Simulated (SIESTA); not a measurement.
## Energy of AlP along an even scaling of the cell

System: AlP (P6₃mc, 4 atoms in the cell).
Method: Kohn-Sham DFT of a periodic cell, PBEsol, PseudoDojo 0.4 standard, converted to PSML, no spin polarisation (SIESTA 5.4.2).

The 7 runs differ only in the geometry, by an even scaling of the cell at fixed fractional positions. The structure derives from a Materials Project entry.

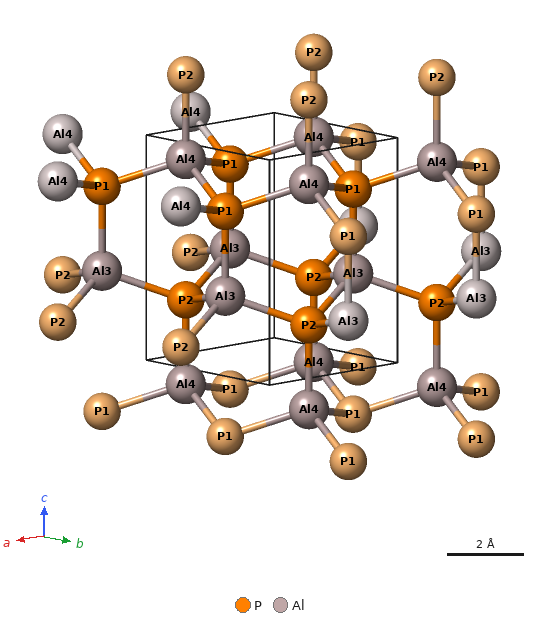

Figure 1. The structure of run 4 (ball-and-stick view of the cell of the calculation, repeated 2 × 2 × 1, seen at an oblique angle; neighbours outside the cell are drawn fainter; atoms are numbered from 1 in the order of the input). An atom can appear more than once, as a periodic image.

## Input of run 4
```
SystemName                      AlP
SystemLabel                     AlP
NumberOfSpecies                 2
NumberOfAtoms                   4
%block ChemicalSpeciesLabel
  1  15 P
  2  13 Al
%endblock ChemicalSpeciesLabel

LatticeConstant                 1.0 Ang
%block LatticeVectors
     3.8634827889     0.0000000000     0.0000000000
    -1.9317413945     3.3458742423     0.0000000000
     0.0000000000     0.0000000000     6.3414431500
%endblock LatticeVectors
AtomicCoordinatesFormat         Fractional
%block AtomicCoordinatesAndAtomicSpecies
     0.6666666667     0.3333333333     0.8749310000  1  P
     0.3333333333     0.6666666667     0.3749310000  1  P
     0.6666666667     0.3333333333     0.5000690000  2  Al
     0.3333333333     0.6666666667     0.0000690000  2  Al
%endblock AtomicCoordinatesAndAtomicSpecies

%block kgrid.MonkhorstPack
    8   0   0  0.0
    0   8   0  0.0
    0   0   4  0.0
%endblock kgrid.MonkhorstPack
XC.Functional                   GGA
XC.Authors                      PBEsol
PAO.BasisSize                   DZP
PAO.EnergyShift                 0.003 Ry
Mesh.Cutoff                     500 Ry
OccupationFunction              FD
ElectronicTemperature           0.05 eV
MaxSCFIterations                120
SCF.MustConverge                false
SCF.Mixer.Method                Pulay
SCF.Mixer.Weight                0.25
SCF.Mixer.History               8
SCF.DM.Tolerance                5.0e-05
SCF.H.Tolerance                 1.0e-03 eV
WriteForces                     true
Charge.Mulliken                 end
```

Command:
```bash
siesta < AlP.fdf > AlP.out 2>&1
```

Run 2 differs from it as follows:
```diff
-     3.8634827889     0.0000000000     0.0000000000
-    -1.9317413945     3.3458742423     0.0000000000
-     0.0000000000     0.0000000000     6.3414431500
+     3.8112671612     0.0000000000     0.0000000000
+    -1.9056335806     3.3006541822     0.0000000000
+     0.0000000000     0.0000000000     6.2557374661
```

## Results, with one run withheld

| run | volume per atom (Å³) | free energy per atom, from the lowest run given (meV) | pressure (GPa) | gap on the mesh (eV) |
| --- | --- | --- | --- | --- |
| 1 | 19.264 | 28.55 | 6.98 | 1.77 |
| 2 | 19.674 | ? | ? | ? |
| 3 | 20.084 | 4.32 | 2.65 | 1.81 |
| 4 | 20.494 | 0.00 | 0.78 | 1.83 |
| 5 | 20.903 | 0.23 | −0.91 | 1.85 |
| 6 | 21.313 | 4.59 | −2.45 | 1.86 |
| 7 | 21.723 | 12.67 | −3.83 | 1.88 |

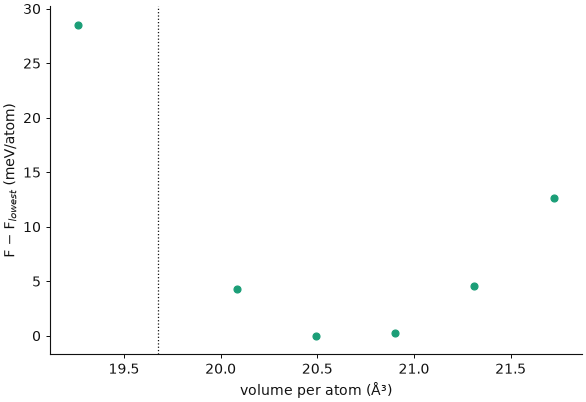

Figure 2. Free energy per atom of the runs given; the dotted line marks run 2.

Estimate the energy of run 2 from the others.

A cubic polynomial in V^(−2/3) (the Birch–Murnaghan form), fitted to the 6 runs given, misses them by at most 0.01 meV per atom. With x = V^(−2/3) − 0.13306 Å⁻², it reads F = −0.35991 + 437.03 x + 7.0658e+05 x² − 54397 x³ (meV per atom). At run 2 it gives 13.66 meV per atom, and the run itself gives 13.67. The slope of the fit gives a pressure −dF/dV of 4.70 GPa there, and the run prints 4.71 GPa. The fit has its minimum at 20.675 Å³ per atom, where V d²F/dV² gives 85.8 GPa. Cell shape and fractional positions are held, so this is the stiffness under even scaling; the relaxed bulk modulus wasn't computed. The gap on the mesh goes, without turning, from 1.77 eV in run 1 to 1.88 eV in run 7; run 2 has 1.79 eV. These are gaps of this functional on this mesh, which can miss the band edges; they aren't the measured gap.

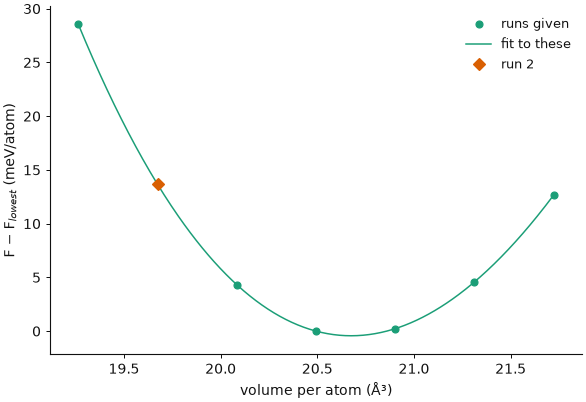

Figure 3. The fit and the withheld run.

## Some lines of the output (run 2)
```
[...]
outcell: Cell volume (Ang**3)        :     78.6951
stepf: Fermi-Dirac step function
siesta: Etot    =      -504.301774
siesta: FreeEng =      -504.301774
        iscf     Eharris(eV)        E_KS(eV)     FreeEng(eV)     dDmax    Ef(eV) dHmax(eV)
siesta: E_KS(eV) =             -504.6882
siesta: E_KS - E_eggbox =      -504.6882
siesta: Etot    =      -504.688234
siesta: FreeEng =      -504.688234
siesta:         Fermi =      -5.223637
siesta: Cell volume =         78.695144 Ang**3
    Orbital volume contribution        =           5.218288 eV
```

Notes: Points of doubt noted for this run: mulliken charges of long orbitals. With a small basis of atomic orbitals these values can differ much from converged plane-wave results.

Cost: 7 timed runs behind this (PBEsol single point; inputs of 4 atoms) took 44 to 54 s of wall time each (median 48 s), on one thread of Intel Xeon 6975P-C (Granite Rapids). The hosts were shared with other jobs, which can slow a run.
